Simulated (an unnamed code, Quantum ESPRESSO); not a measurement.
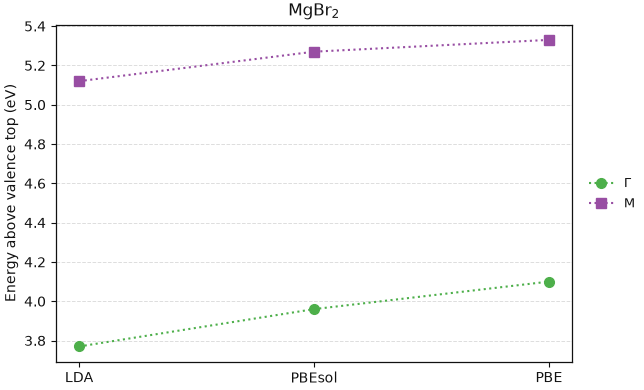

Lowest conduction level at each named k point, counted from the valence-band top at Γ, by several methods on one cell of CdI2-type MgBr2, space group P-3m1 (No. 164), 3 atoms in the cell; a = 3.860 Å, c = 6.342 Å (hexagonal axes). All runs are without spin-orbit coupling and carry no moments.

Q: How do the methods rank at Γ?

A: From low to high: LDA 3.77, PBEsol 3.96, PBE 4.10 eV.

Q: Do the methods agree on which of these conduction levels is lowest?

A: Yes: all put it at Γ.

| method | program | Γ (eV) | M (eV) |
| --- | --- | --- | --- |
| LDA | Quantum ESPRESSO | 3.77 | 5.12 |
| PBEsol | Quantum ESPRESSO | 3.96 | 5.27 |
| PBE | unnamed code | 4.10 | 5.33 |

Settings. LDA: GBRV 1.5 LDA, 8×8×5 k mesh, 612 eV cutoff, Fermi-Dirac smearing of 0.05 eV (Quantum ESPRESSO 7.5). PBEsol: GBRV 1.5 PBEsol, 8×8×5 k mesh, 612 eV cutoff, Fermi-Dirac smearing of 0.05 eV (Quantum ESPRESSO). PBE: unnamed-code PAW, 8×8×5 k mesh, 420 eV cutoff, Fermi-Dirac smearing of 0.05 eV (unnamed code).

These are three of the 4 methods that were run on this cell. The runs come from different programs, which adds differences of its own. The cell's inner coordinates are idealised or old. Spin-orbit coupling is left out, which matters for Br. LDA, GGA and most meta-GGA functionals understate gaps. PBEsol and PBE: this functional lacks dispersion, which binds the layers, so the pressure across them comes out too large.

Wall-clock times with 3 atoms in the input: PBE single point in the unnamed code, 2 s on 2 threads of Arm Neoverse V1. The times give a sense of scale. The hosts were shared, and the unnamed code was a development build.
